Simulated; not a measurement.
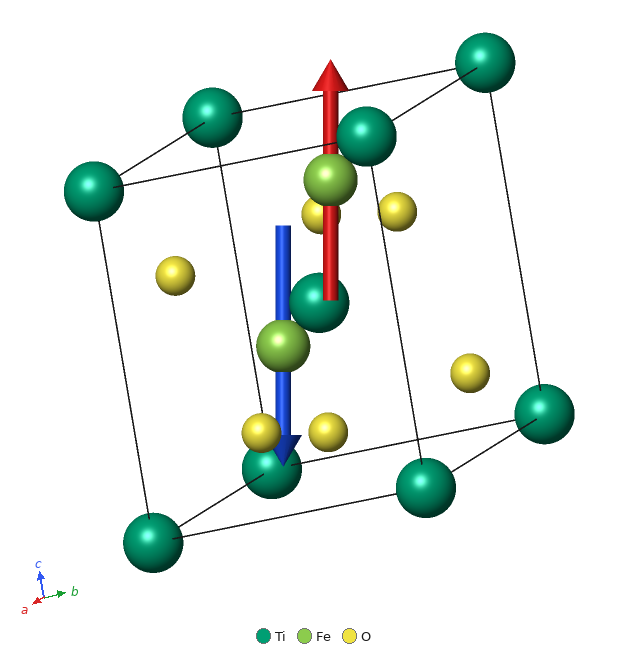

An orthographic spheres-only view of the structure, slightly off an axis. The wireframe shows the cell (the run's own, in a reduced setting). Arrows are the site magnetic moments above 0.25 μB (those induced on non-metal atoms are left out); longer means larger, and red and blue are up and down (without spin-orbit coupling the axis itself is arbitrary).

This is the lowest state found for TiFeO3. Electronic-structure method: DFT, PAW plane waves, PBE+U. Parameters: an energy cutoff of 420 eV, k-points about 0.37 Å⁻¹ apart, Fermi-Dirac smearing of 0.13 eV, U_eff = 2.15 eV on Fe d, collinear spins.

> Describe the spin arrangement.

Antiferromagnetic (within this cell). Site moments: 1 Fe +3.3 μB and 1 Fe −3.3 μB. The net spin moment of the whole cell is 0.0 μB.

The structure is a structure as deposited in the Crystallography Open Database, scaled to 98.0 % of the listed volume; no relaxation was done. A calculation with the program used it as input.

At this level of theory the cell isn't at rest (compressed, at 9 GPa), so its distances can differ from those at equilibrium, the more so the softer the solid, and its magnetic state may change on relaxation.

Run time: the run behind this (10 atoms in its input) needed 81 s of wall time on 2 threads of Arm Neoverse V2, with a peak memory of 0.88 GiB. Launch command: `dft run input.yaml --threads 2 --pin off --max-ram 5120MiB --backend cpu --events-out ev --progress --plain --runs-dir out`. The host was shared, and the program was a development build.
